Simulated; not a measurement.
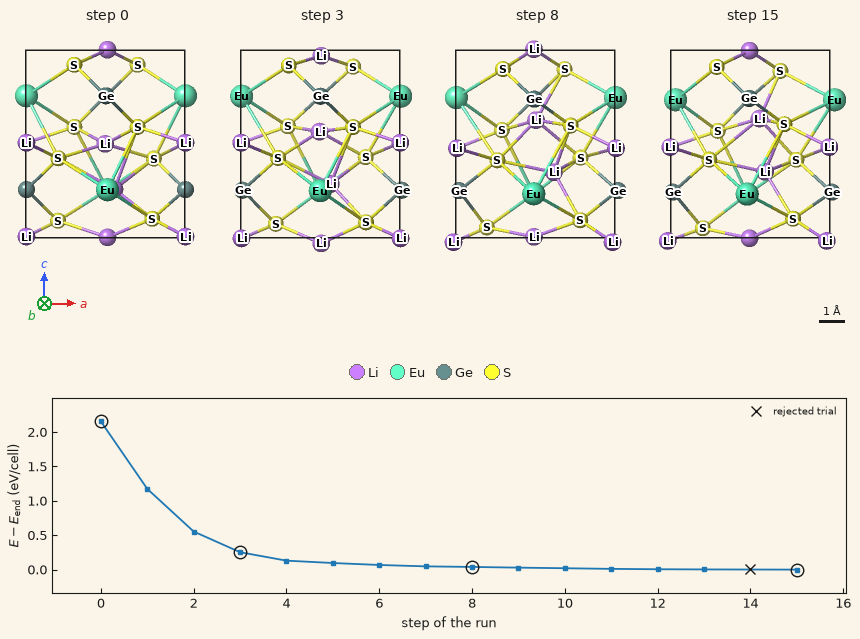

Frames of a relaxation of a defect cell of composition Li₅Eu₂Ge₂S₈, marked on the history of the run. Style: ball-and-stick. Shown: the cell of the calculation (origin shifted), along the b axis.

Atoms near the defect were shaken at random by about 0.05 Å in each direction, so part of the fall in energy undoes that.

The calculation used DFT PBE, scalar-relativistic, plane waves, PAW. Settings: plane-wave cutoff 420 eV; k-point mesh 3 × 3 × 3; occupations gaussian; smearing width 0.05 eV; collinear spin; atoms relaxed in a fixed cell; force threshold 0.03 eV/Å; at most 40 steps.

### What happens along the run?

The energy falls by 2.155 eV per cell of the calculation in 14 accepted moves (15 points after the start). The largest force component goes from 2.5 to 0.016 eV/Å. The line search rejected the trial step at point 14 of the run, counted from 0. The largest move is that of a Li atom, 1.22 Å along [1 1 2]. Largest moves by element: Li 1.22 Å, Eu 0.39 Å, S 0.33 Å, Ge 0.15 Å. The cell doesn't change. Near-neighbour distances that change, for instance: Li–S 4.060 → 2.527 Å, Li–S 2.364 → 3.221 Å, Eu–Li 2.332 → 3.121 Å, Li–Li 2.218 → 2.863 Å. New bonds form, among them: Li–S (4.06 → 2.53 Å). Bond angles that change, for instance: S–Li–S 161.5° → 120.9°, Li–S–Li 140.1° → 171.5°, Li–S–Ge 109.6° → 80.5°. From step 0 to 3: a Li atom moves most (0.52 Å), energy −1.902 eV per cell of the calculation. From step 3 to 8: a Li atom moves most (0.60 Å), energy −0.214 eV per cell of the calculation. From step 8 to 15: a Li atom moves most (0.49 Å), energy −39.0 meV per cell of the calculation.

```tsv
step	E − E(0), meV/atom	largest force component, eV/Å	note
0	0.00	2.4983	
1	-57.70	1.0389	
2	-94.15	0.6432	
3	-111.86	0.3560	
4	-119.07	0.1795	
5	-121.09	0.1513	
6	-122.78	0.1549	
7	-123.96	0.1382	
8	-124.45	0.1146	
9	-125.05	0.1054	
10	-125.56	0.1071	
11	-126.11	0.0797	
12	-126.43	0.0667	
13	-126.58	0.0769	
14	-126.47	0.0837	rejected
15	-126.75	0.0160
```

Limits of the set-up: the periodic images lie only 6.6 Å apart, so the values are limited by the cell's size; 4f states are treated without a Hubbard U.

Timing: the PBE relaxation behind this (17 atoms in its input) needed 2.5 min of wall time on 8 threads of Intel Xeon 6975P-C (Granite Rapids), with a peak memory of 1.9 GiB. Command: `dft run input.yaml --threads 8 --pin off --max-ram 14336MiB --backend cpu --events-out ev --progress --plain --runs-dir out`. The host was shared, and the program was a development build.
